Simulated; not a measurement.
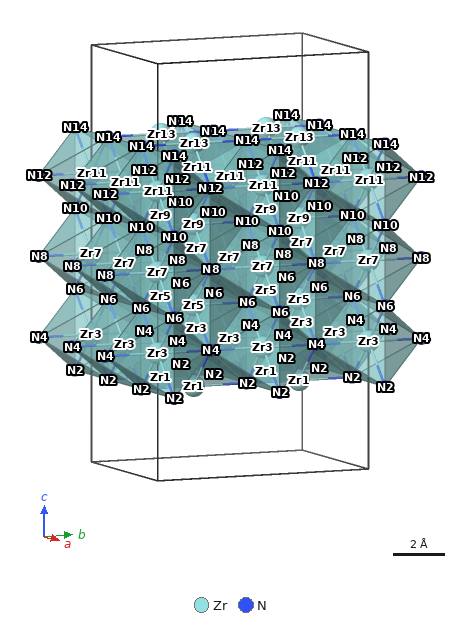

**Figure 1.** The input geometry of run 1 (polyhedral view of the 2 × 2 repeat of the cell, with the vacuum cut short, seen slightly off an axis; polyhedra are completed across the faces of the cell; atoms are numbered from 1 in the order of the input). An atom can appear more than once, as a periodic image.

**ZrN: a changed input and its effect**

System: ZrN (slab, 14 atoms in the cell).
Method of run 1: DFT r2SCAN, scalar-relativistic, plane waves, PAW, no spin polarisation.

The structure derives from an entry of the Crystallography Open Database. Text and figures count atoms from 1; the logs count them from 0 in places.

## Input file, run 1
```yaml
crystal:
  lattice:
    - [3.2489094157, 0.0, 0.0]
    - [0.0, 4.5946517586, 0.0]
    - [0.0, 0.0, 24.7467282471]
  atoms:
    - { symbol: Zr, position: [0.5, 0.5, 0.3030703665] }
    - { symbol: "N", position: [0.5, 0.0, 0.3030703665] }
    - { symbol: Zr, position: [0.0, 0.0, 0.3687135777] }
    - { symbol: "N", position: [0.0, 0.5, 0.3687135777] }
    - { symbol: Zr, position: [0.5, 0.5, 0.4343567888] }
    - { symbol: "N", position: [0.5, 0.0, 0.4343567888] }
    - { symbol: Zr, position: [0.0, 0.0, 0.5] }
    - { symbol: "N", position: [0.0, 0.5, 0.5] }
    - { symbol: Zr, position: [0.5, 0.5, 0.5656432112] }
    - { symbol: "N", position: [0.5, 0.0, 0.5656432112] }
    - { symbol: Zr, position: [0.0, 0.0, 0.6312864223] }
    - { symbol: "N", position: [0.0, 0.5, 0.6312864223] }
    - { symbol: Zr, position: [0.5, 0.5, 0.6969296335] }
    - { symbol: "N", position: [0.5, 0.0, 0.6969296335] }
basis:
  ecutwfc: 500
kpoints:
  mp_grid: { grid: [11, 8, 1] }
hamiltonian:
  xc: r2scan
scf:
  occupations: { method: gaussian, width: 0.1 }
output:
  forces: true
  stress: true
  eigenvalues: true
  write_density: true
  write_potential: true
  elf: true
  volumetric_format: npy
efield:
  axis: 3
  dipole_correction: true
  ramp_width: 0.04
```

Launched with:
```bash
dft run input.yaml --threads 1 --pin off --max-ram 2560MiB --backend cpu --events-out ev --progress --plain --runs-dir out
```

Hardware: 1 thread of Oxide Virtual Turin-like (Zen 5), 32 GiB of memory available, shared host.

## Output, shortened to warnings, some set-up lines, iterations and results (run 1)
```
WARN: The output density's exchange-correlation potential varies sharply where the density is thin. Do not read a vacuum level from v_tot or v_xc, or from such a field of the output density. On a cell that repeats whose density bears no net charge and no dipole along the vacuum's axis use v_es (v_loc + v_h of the components); under efield.dipole_correction with no amplitude use v_es + v_field, …
Basis set: ecut = 500 eV, 9393 PW (Γ), exchange–correlation on 96×144×768 points (64 copies of the dense FFT grid, shifted against one another)
Symmetry: 4 space group operations
k-points: 30 of 88
Initial density: superposition of atomic densities (neutral atoms: chi_scale 0, normalization atom), corrected by the library's trained network
[...]
SCF iter   1: F=—  HF=-32079.945323 eV  |F-HF|=—  |Δ(HF+E_count)|=         —  Δρ=9.71e-3  dr2=7.13e-1  dr2_τ=7.10e-1  ethr=1.77e-3  p=0.000 e·Å  D=2.00e-13 V/Å  ΔV_dip=-0.00 …
SCF iter   2: F=—  HF=-32080.347118 eV  |F-HF|=—  |Δ(HF+E_count)|=   4.02e-1  Δρ=6.77e-3  dr2=2.06e-1  dr2_τ=4.26e-2  ethr=5.99e-4  p=0.000 e·Å  D=6.82e-6 V/Å  ΔV_dip=-0.00 …
SCF iter   3: F=—  HF=-32080.330545 eV  |F-HF|=—  |Δ(HF+E_count)|=   1.66e-2  Δρ=2.36e-3  dr2=4.12e-2  dr2_τ=3.26e-3  ethr=1.73e-4  p=0.000 e·Å  D=4.02e-6 V/Å  ΔV_dip=-0.00 …
SCF iter   4: F=—  HF=-32080.330309 eV  |F-HF|=—  |Δ(HF+E_count)|=   2.36e-4  Δρ=8.70e-4  dr2=1.33e-2  dr2_τ=3.54e-4  ethr=3.46e-5  p=0.000 e·Å  D=1.22e-6 V/Å  ΔV_dip=-0.00 …
SCF iter   5: F=—  HF=-32080.331091 eV  |F-HF|=—  |Δ(HF+E_count)|=   7.82e-4  Δρ=3.85e-4  dr2=6.02e-4  dr2_τ=4.47e-5  ethr=1.11e-5  p=0.000 e·Å  D=1.48e-7 V/Å  ΔV_dip=-0.00 …
SCF iter   6: F=—  HF=-32080.331628 eV  |F-HF|=—  |Δ(HF+E_count)|=   5.37e-4  Δρ=1.95e-4  dr2=2.36e-4  dr2_τ=9.72e-6  ethr=5.06e-7  p=0.000 e·Å  D=3.68e-7 V/Å  ΔV_dip=-0.00 …
SCF iter   7: F=—  HF=-32080.331842 eV  |F-HF|=—  |Δ(HF+E_count)|=   2.14e-4  Δρ=9.55e-5  dr2=4.17e-5  dr2_τ=4.31e-6  ethr=1.98e-7  p=0.000 e·Å  D=1.43e-7 V/Å  ΔV_dip=-0.00 …
SCF iter   8: F=—  HF=-32080.332276 eV  |F-HF|=—  |Δ(HF+E_count)|=   4.33e-4  Δρ=3.68e-5  dr2=1.74e-5  dr2_τ=1.01e-6  ethr=3.50e-8  p=-0.000 e·Å  D=-1.31e-8 V/Å  ΔV_dip=0.00 …
SCF iter   9: F=—  HF=-32080.332277 eV  |F-HF|=—  |Δ(HF+E_count)|=   1.20e-6  Δρ=1.13e-5  dr2=1.11e-6  dr2_τ=3.77e-8  ethr=1.46e-8  p=-0.000 e·Å  D=-1.55e-8 V/Å  ΔV_dip=0.00 …
SCF iter  10: F=—  HF=-32080.332278 eV  |F-HF|=—  |Δ(HF+E_count)|=   8.37e-7  Δρ=5.06e-6  dr2=1.61e-7  dr2_τ=5.41e-9  ethr=9.36e-10  p=-0.000 e·Å  D=-1.22e-8 V/Å  ΔV_dip=0.00 …
SCF iter  11: F=-32080.332278 eV  HF=-32080.332278 eV  |F-HF|=4.03e-9  |Δ(HF+E_count)|=   1.77e-7  Δρ=2.63e-6  dr2=5.53e-8  dr2_τ=1.62e-9  ethr=8.40e-11  p=-0.000 e·Å  …
SCF 1 converged in 11 iterations: F = -32080.332278 eV  dr2 = 5.53e-8
WARN: The output density's exchange-correlation potential varies sharply where the density is thin. Do not read a vacuum level from v_tot or v_xc, or from such a field of the output density. On a cell that repeats whose density bears no net charge and no dipole along the vacuum's axis use v_es …
SCF converged after 11 iterations
Free energy (F): -32080.332278 eV
Harris-Foulkes:  -32080.332278 eV  (|F-HF|=4.03e-9)
Internal energy: -32080.301593 eV  (E = F + TS)
E sigma→0 (E₀):  -32080.316935 eV
Entropy (-TS):   -0.030685 eV (-2.192 meV/atom)
Fermi energy:    6.505563 eV
Dipole field:    D = 0.000000 V/Å  (p = 0.000000 e·Å, saw-weighted, corrected)
Work function:   Φ+ = 2.9410 eV   Φ− = 2.9410 eV
[...]
```

For run 2 the input was changed thus:
```diff
-  ecutwfc: 500
+  ecutwfc: 420
-  xc: r2scan
+  xc: pbe
```

How does run 2 compare with run 1?

The total energies belong to different methods, so their difference says nothing on which is more stable or more accurate. The largest force goes from 1.433 to 1.411 eV/Å. The work function goes from 2.94 to 3.01 eV. The functional changes from r2SCAN to PBE. The SCF takes 10 iterations against 11. The plane waves at Γ go from 9393 to 7255. On the same kind of shared host run 2 took about 0.54 times as long.

## Output, shortened to warnings, some set-up lines, iterations and results (run 2)
```
WARN: The output density's exchange-correlation potential varies sharply where the density is thin. Do not read a vacuum level from v_tot or v_xc, or from such a field of the output density. On a cell that repeats whose density bears no net charge and no dipole along the vacuum's axis use v_es (v_loc + v_h of the components); under efield.dipole_correction with no amplitude use v_es + v_field, …
Basis set: ecut = 420 eV, 7255 PW (Γ), exchange–correlation on 48×64×360 points (8 copies of the dense FFT grid, shifted against one another)
Symmetry: 4 space group operations
k-points: 30 of 88
Initial density: superposition of atomic densities (neutral atoms: chi_scale 0, normalization atom), corrected by the library's trained network
[...]
SCF iter   1: F=—  HF=-31993.933038 eV  |F-HF|=—  |Δ(HF+E_count)|=         —  Δρ=4.21e-3  dr2=2.82e-1  ethr=1.77e-3  p=0.000 e·Å  D=1.09e-13 V/Å  ΔV_dip=-0.00 eV  …
SCF iter   2: F=—  HF=-31993.916474 eV  |F-HF|=—  |Δ(HF+E_count)|=   1.66e-2  Δρ=2.63e-3  dr2=4.44e-2  ethr=2.37e-4  p=0.000 e·Å  D=1.16e-5 V/Å  ΔV_dip=-0.00 eV  …
SCF iter   3: F=—  HF=-31993.918159 eV  |F-HF|=—  |Δ(HF+E_count)|=   1.69e-3  Δρ=1.00e-3  dr2=5.65e-3  ethr=3.73e-5  p=0.000 e·Å  D=9.90e-6 V/Å  ΔV_dip=-0.00 eV  …
SCF iter   4: F=—  HF=-31993.918672 eV  |F-HF|=—  |Δ(HF+E_count)|=   5.12e-4  Δρ=4.93e-4  dr2=2.44e-3  ethr=4.75e-6  p=0.000 e·Å  D=5.64e-6 V/Å  ΔV_dip=-0.00 eV  …
SCF iter   5: F=—  HF=-31993.918784 eV  |F-HF|=—  |Δ(HF+E_count)|=   1.12e-4  Δρ=1.70e-4  dr2=1.37e-4  ethr=2.05e-6  p=0.000 e·Å  D=2.66e-6 V/Å  ΔV_dip=-0.00 eV  …
SCF iter   6: F=—  HF=-31993.918870 eV  |F-HF|=—  |Δ(HF+E_count)|=   8.59e-5  Δρ=9.03e-5  dr2=5.56e-5  ethr=1.15e-7  p=0.000 e·Å  D=1.26e-6 V/Å  ΔV_dip=-0.00 eV  …
SCF iter   7: F=—  HF=-31993.918700 eV  |F-HF|=—  |Δ(HF+E_count)|=   1.69e-4  Δρ=3.73e-5  dr2=1.52e-5  ethr=4.67e-8  p=0.000 e·Å  D=6.46e-7 V/Å  ΔV_dip=-0.00 eV  …
SCF iter   8: F=—  HF=-31993.918708 eV  |F-HF|=—  |Δ(HF+E_count)|=   7.41e-6  Δρ=1.63e-5  dr2=2.93e-6  ethr=1.27e-8  p=0.000 e·Å  D=2.67e-7 V/Å  ΔV_dip=-0.00 eV  …
SCF iter   9: F=—  HF=-31993.918709 eV  |F-HF|=—  |Δ(HF+E_count)|=   1.67e-6  Δρ=6.43e-6  dr2=3.73e-7  ethr=2.46e-9  p=0.000 e·Å  D=9.67e-8 V/Å  ΔV_dip=-0.00 eV  …
SCF iter  10: F=-31993.918709 eV  HF=-31993.918709 eV  |F-HF|=1.95e-9  |Δ(HF+E_count)|=   1.62e-7  Δρ=1.82e-6  dr2=3.34e-8  ethr=8.40e-11  p=0.000 e·Å  D=4.95e-8 V/Å  …
SCF 1 converged in 10 iterations: F = -31993.918709 eV  dr2 = 3.34e-8
WARN: The output density's exchange-correlation potential varies sharply where the density is thin. Do not read a vacuum level from v_tot or v_xc, or from such a field of the output density. On a cell that repeats whose density bears no net charge and no dipole along the vacuum's axis use v_es …
SCF converged after 10 iterations
Free energy (F): -31993.918709 eV
Harris-Foulkes:  -31993.918709 eV  (|F-HF|=1.95e-9)
Internal energy: -31993.886227 eV  (E = F + TS)
E sigma→0 (E₀):  -31993.902468 eV
Entropy (-TS):   -0.032482 eV (-2.320 meV/atom)
Fermi energy:    6.391796 eV
Dipole field:    D = -0.000000 V/Å  (p = -0.000000 e·Å, saw-weighted, corrected)
Work function:   Φ+ = 3.0058 eV   Φ− = 3.0058 eV
[...]
```

## The two runs side by side

```tsv
quantity	run 1	run 2
outcome	converged	converged
free energy per atom (eV)	−2291.4523	−2285.2799
energy per atom, smearing taken to zero (eV)	−2291.4512	−2285.2787
gap on the mesh (eV)	0.00	0.00
work function (eV)	2.94	3.01
largest force (eV/Å)	1.433	1.411
SCF iterations	11	10
irreducible k-points	30	30
plane waves at Γ	9393	7255
wall time (shared host)	88 s	47 s
```

For both runs: Warnings: the exchange-correlation potential is rough where the density is thin. The cell holds an odd number of electrons but the run has no spin polarisation.
